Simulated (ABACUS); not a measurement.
Band-structure run, with input and output: FeS2 (part 1 of 2)

FeS2 (Pnnm, 6 atoms in the cell), computed with Kohn-Sham DFT of a periodic cell, LDA, GBRV ultrasoft 1.5 LDA, spin-polarised (ABACUS 3.10.1).

The structure derives from an entry of the Crystallography Open Database. It belongs to a series of runs on one base structure; here: bands on the converged density.

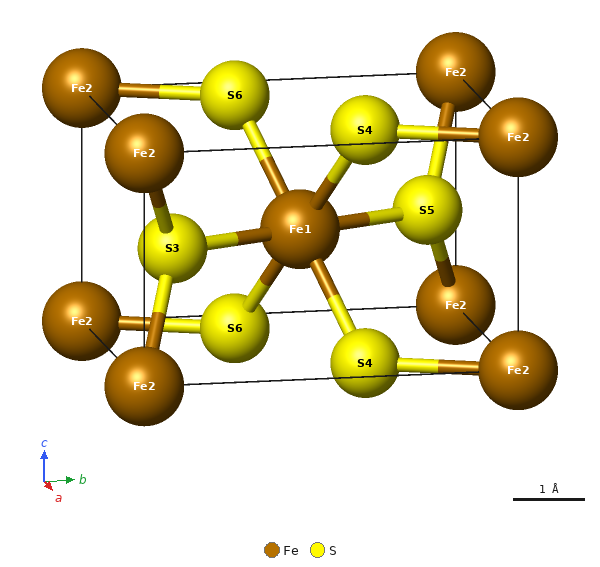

*The input geometry (ball-and-stick view of the cell of the calculation, seen slightly off an axis; atoms are numbered from 1 in the order of the input). An atom can appear more than once, as a periodic image.*

Near neighbours in the periodic cell (some may lie outside the picture): Fe has 6 S at 2.21 to 2.24 Å; S has 3 Fe at 2.21 to 2.24 Å and 1 S at 2.25 Å.

### Input file
```
INPUT_PARAMETERS
suffix              FeS2
calculation         nscf
basis_type          pw
pseudo_dir          ./
symmetry            -1
dft_functional      pz
ecutwfc             40.0
pseudo_rcut         10
nspin               2
nbands              43
ks_solver           dav
smearing_method     fd
smearing_sigma      0.00367493
scf_thr             1e-08
scf_nmax            100
mixing_type         broyden
mixing_beta         0.4
ecutrho             320.0
init_chg            file
pw_diag_thr         1e-07
out_band            1
kpar                4
```

### File STRU
```
ATOMIC_SPECIES
Fe 55.8450 fe_lda_v1.5.uspp.F.UPF
S 32.0600 s_lda_v1.4.uspp.F.UPF

LATTICE_CONSTANT
8.3903839933

LATTICE_VECTORS
1.0000000000 0.0000000000 0.0000000000
0.0000000000 1.2139639640 0.0000000000
0.0000000000 0.0000000000 0.7590090090

ATOMIC_POSITIONS
Cartesian

Fe
0.0
2
0.5000000000 0.6069819820 0.3795045045 1 1 1 mag 3
0.0000000000 0.0000000000 0.0000000000 1 1 1 mag 3

S
0.0
4
0.7030000000 0.1517454955 0.3795045045 1 1 1 mag 0
0.7970000000 0.7587274775 0.0000000000 1 1 1 mag 0
0.2970000000 1.0622184685 0.3795045045 1 1 1 mag 0
0.2030000000 0.4552364865 0.0000000000 1 1 1 mag 0
```

### File KPT
```
K_POINTS
16
Line
0.00000000 0.00000000 0.00000000 6 // G
0.00000000 0.00000000 0.50000000 6 // X
0.50000000 0.00000000 0.50000000 6 // S
0.50000000 0.00000000 0.00000000 6 // Y
0.00000000 0.00000000 0.00000000 6 // G
0.00000000 0.50000000 0.00000000 6 // Z
0.00000000 0.50000000 0.50000000 6 // U
0.50000000 0.50000000 0.50000000 6 // R
0.50000000 0.50000000 0.00000000 6 // T
0.00000000 0.50000000 0.00000000 1 // Z
0.50000000 0.00000000 0.00000000 6 // Y
0.50000000 0.50000000 0.00000000 1 // T
0.00000000 0.50000000 0.50000000 6 // U
0.00000000 0.00000000 0.50000000 1 // X
0.50000000 0.00000000 0.50000000 6 // S
0.50000000 0.50000000 0.50000000 1 // R
```

Run on 4 threads of AMD EPYC (Zen 3), 192 GiB of memory available, shared host.

Command:
```bash
OMP_NUM_THREADS=1 mpirun -np 4 abacus > log
```

### What the program printed
```
ABACUS v3.10.1

               Atomic-orbital Based Ab-initio Computation at UStc

 ------------------------------------------------------------------------------------

 READING GENERAL INFORMATION
                           global_out_dir = OUT.FeS2/
                           global_in_card = INPUT
                               pseudo_dir = ./
                              orbital_dir =
                                    DSIZE = 4
                                    GSIZE = 1

 READING UNITCELL INFORMATION
                                    ntype = 2
                  lattice constant (Bohr) = 8.39038
              lattice constant (Angstrom) = 4.44

 READING ATOM TYPE 1
                               atom label = Fe
                      L=0, number of zeta = 1
                      L=1, number of zeta = 1
                      L=2, number of zeta = 1
             number of atom for this type = 2
               magnetization of element 1 = 3

 READING ATOM TYPE 2
                               atom label = S
                      L=0, number of zeta = 1
                      L=1, number of zeta = 1
                      L=2, number of zeta = 1
             number of atom for this type = 4
               magnetization of element 2 = 0

                        TOTAL ATOM NUMBER = 6
CARTESIAN COORDINATES ( UNIT =       8.390383993300 Bohr ).
    atom                   x                   y                   z     mag                  vx                  vy                  vz
tauc_Fe1            0.5000000000        0.6069819820        0.3795045045  3.0000        0.0000000000        0.0000000000        0.0000000000
tauc_Fe2            0.0000000000        0.0000000000        0.0000000000  3.0000        0.0000000000        0.0000000000        0.0000000000
tauc_S1            0.7030000000        0.1517454955        0.3795045045  0.0000        0.0000000000        0.0000000000        0.0000000000
tauc_S2            0.7970000000        0.7587274775        0.0000000000  0.0000        0.0000000000        0.0000000000        0.0000000000
tauc_S3            0.2970000000        1.0622184685        0.3795045045  0.0000        0.0000000000        0.0000000000        0.0000000000
tauc_S4            0.2030000000        0.4552364865        0.0000000000  0.0000        0.0000000000        0.0000000000        0.0000000000

                          Volume (Bohr^3) = 544.25
                             Volume (A^3) = 80.6494

 Lattice vectors: (Cartesian coordinate: in unit of a_0)
                   +1                  +0                  +0
                   +0            +1.21396                  +0
                   +0                  +0           +0.759009
 Reciprocal vectors: (Cartesian coordinate: in unit of 2 pi/a_0)
                   +1                  -0                  +0
                   -0           +0.823748                  -0
                   +0                  -0            +1.31751
 The esolver type has been set to : ksdft_pw

                PAO radial cut off (Bohr) = 10

 Read in pseudopotential file is fe_lda_v1.5.uspp.F.UPF
                     pseudopotential type = US
          exchange-correlation functional = PZ
                 nonlocal core correction = 1
                        valence electrons = 16
                                     lmax = 2
                           number of zeta = 5
                     number of projectors = 6
                           L of projector = 0
                           L of projector = 0
                           L of projector = 1
                           L of projector = 1
                           L of projector = 2
                           L of projector = 2
                PAO radial cut off (Bohr) = 10

 Read in pseudopotential file is s_lda_v1.4.uspp.F.UPF
                     pseudopotential type = US
          exchange-correlation functional = PZ
                 nonlocal core correction = 1
                        valence electrons = 6
                                     lmax = 2
                           number of zeta = 2
                     number of projectors = 6
                           L of projector = 0
                           L of projector = 0
                           L of projector = 1
                           L of projector = 1
                           L of projector = 2
                           L of projector = 2
     initial pseudo atomic orbital number = 42
 The readin total magnetization is 6

 SETUP THE ELECTRONS NUMBER
            electron number of element Fe = 16
      total electron number of element Fe = 32
             electron number of element S = 6
       total electron number of element S = 24
            AUTOSET number of electrons:  = 56
                           occupied bands = 28
                                   NBANDS = 43
                                   NLOCAL = 54

%%%%%%%%%%%%%%%%%%%%%%%%%%%%%%%%%%%%%%%%%%%%%%%%%%%%%%%%%%%%%%%%%%%%%%%%%%%%%%%%%%%%%%%%%%%%%%%%%%%%%%%%%%
 Warning: the number of valence electrons in pseudopotential > 8 for Fe: [Ar] 3d6 4s2
 Pseudopotentials with additional electrons can yield (more) accurate outcomes, but may be less efficient.
 If you're confident that your chosen pseudopotential is appropriate, you can safely ignore this warning.
%%%%%%%%%%%%%%%%%%%%%%%%%%%%%%%%%%%%%%%%%%%%%%%%%%%%%%%%%%%%%%%%%%%%%%%%%%%%%%%%%%%%%%%%%%%%%%%%%%%%%%%%%%

 SETUP THE PLANE WAVE BASIS
 energy cutoff for charge/potential (unit:Ry) = 160
            fft grid for charge/potential = [ 36, 45, 25 ]
                        fft grid division = [ 1, 1, 1 ]
        big fft grid for charge/potential = [ 48, 60, 40 ]
                                     nbxx = 115200
                                     nrxx = 40500

 SETUP PLANE WAVES FOR CHARGE/POTENTIAL
                    number of plane waves = 18597
                         number of sticks = 1089

 PARALLEL PW FOR CHARGE/POTENTIAL
     PROC   COLUMNS(POT)             PW
        1           1089          18597
 --------------- sum -------------------
        1           1089          18597
                            number of |g| = 2661
                                  max |g| = 285.28
                                  min |g| = 0

 energy cutoff for dense charge/potential (unit:Ry) = 320
      fft grid for dense charge/potential = [ 48, 60, 40 ]
                                     nrxx = 115200

 SETUP PLANE WAVES FOR dense CHARGE/POTENTIAL
                    number of plane waves = 52591
                         number of sticks = 2167

 PARALLEL PW FOR dense CHARGE/POTENTIAL
     PROC   COLUMNS(POT)             PW
        1           2167          52591
 --------------- sum -------------------
        1           2167          52591
                            number of |g| = 7239
                                  max |g| = 570.581
                                  min |g| = 0

----------- Double Check Mixing Parameters Begin ------------
mixing_type: broyden
mixing_beta: 0.4
mixing_gg0: 1
mixing_gg0_min: 0.1
mixing_beta_mag: 1.6
mixing_gg0_mag: 0
mixing_ndim: 8
----------- Double Check Mixing Parameters End ------------

 SETUP K-POINTS
                                    nspin = 2
                                   nkstot = 76
K-POINTS DIRECT COORDINATES
 KPOINTS    DIRECT_X    DIRECT_Y    DIRECT_Z  WEIGHT
       1  0.00000000  0.00000000  0.00000000  1.0000
       2  0.00000000  0.00000000  0.08333333  1.0000
       3  0.00000000  0.00000000  0.16666667  1.0000
       4  0.00000000  0.00000000  0.25000000  1.0000
       5  0.00000000  0.00000000  0.33333333  1.0000
       6  0.00000000  0.00000000  0.41666667  1.0000
       7  0.00000000  0.00000000  0.50000000  1.0000
       8  0.08333333  0.00000000  0.50000000  1.0000
       9  0.16666667  0.00000000  0.50000000  1.0000
      10  0.25000000  0.00000000  0.50000000  1.0000
      11  0.33333333  0.00000000  0.50000000  1.0000
      12  0.41666667  0.00000000  0.50000000  1.0000
      13  0.50000000  0.00000000  0.50000000  1.0000
      14  0.50000000  0.00000000  0.41666667  1.0000
      15  0.50000000  0.00000000  0.33333333  1.0000
      16  0.50000000  0.00000000  0.25000000  1.0000
      17  0.50000000  0.00000000  0.16666667  1.0000
      18  0.50000000  0.00000000  0.08333333  1.0000
      19  0.50000000  0.00000000  0.00000000  1.0000
      20  0.41666667  0.00000000  0.00000000  1.0000
      21  0.33333333  0.00000000  0.00000000  1.0000
      22  0.25000000  0.00000000  0.00000000  1.0000
      23  0.16666667  0.00000000  0.00000000  1.0000
      24  0.08333333  0.00000000  0.00000000  1.0000
      25  0.00000000  0.00000000  0.00000000  1.0000
      26  0.00000000  0.08333333  0.00000000  1.0000
      27  0.00000000  0.16666667  0.00000000  1.0000
      28  0.00000000  0.25000000  0.00000000  1.0000
      29  0.00000000  0.33333333  0.00000000  1.0000
      30  0.00000000  0.41666667  0.00000000  1.0000
[... 46 further k points ...]

           k-point number in this process = 19
       minimum distributed K point number = 19
                             nks(nspin=2) = 38
                          nkstot(nspin=2) = 152

[... K-POINTS CARTESIAN COORDINATES: 38 rows ...]

[... K-POINTS DIRECT COORDINATES: 38 rows ...]

 SETUP PLANE WAVES FOR WAVE FUNCTIONS
     energy cutoff for wavefunc (unit:Ry) = 40
              fft grid for wave functions = [ 36, 45, 25 ]
                    number of plane waves = 3067
                         number of sticks = 329

 PARALLEL PW FOR WAVE FUNCTIONS
     PROC   COLUMNS(POT)             PW
        1            329           3067
 --------------- sum -------------------
        1            329           3067

 SETUP NONLOCAL PSEUDOPOTENTIALS IN PLANE WAVE BASIS
 Fe non-local projectors:
 projector 1 L=0
 projector 2 L=0
 projector 3 L=1
 projector 4 L=1
 projector 5 L=2
 projector 6 L=2
 S non-local projectors:
 projector 1 L=0
 projector 2 L=0
 projector 3 L=1
 projector 4 L=1
 projector 5 L=2
 projector 6 L=2
      TOTAL NUMBER OF NONLOCAL PROJECTORS = 108

 Init Non-Local PseudoPotential table :
 Init Non-Local-Pseudopotential done.

                                     npwx = 2349

 Make real space PAO into reciprocal space.
       max mesh points in Pseudopotential = 725
     dq(describe PAO in reciprocal space) = 0.01
                                    max q = 763

 number of pseudo atomic orbitals for Fe is 5
WARNING: norm of atomic wavefunction # 4 of atomic type Fe is 0.999999, renormalized
WARNING: norm of atomic wavefunction # 5 of atomic type Fe is 0.999939, renormalized

 number of pseudo atomic orbitals for S is 2
WARNING: norm of atomic wavefunction # 2 of atomic type S is 0.999996, renormalized

 -------------------------------------------
 NONSELF-CONSISTENT
 -------------------------------------------
                                 init_chg = file
 try to read charge from file
 Read in the charge density: OUT.FeS2//FeS2-CHARGE-DENSITY.restart

 PW ALGORITHM --------------- ION=   1  ELEC=   1--------------------------------
```
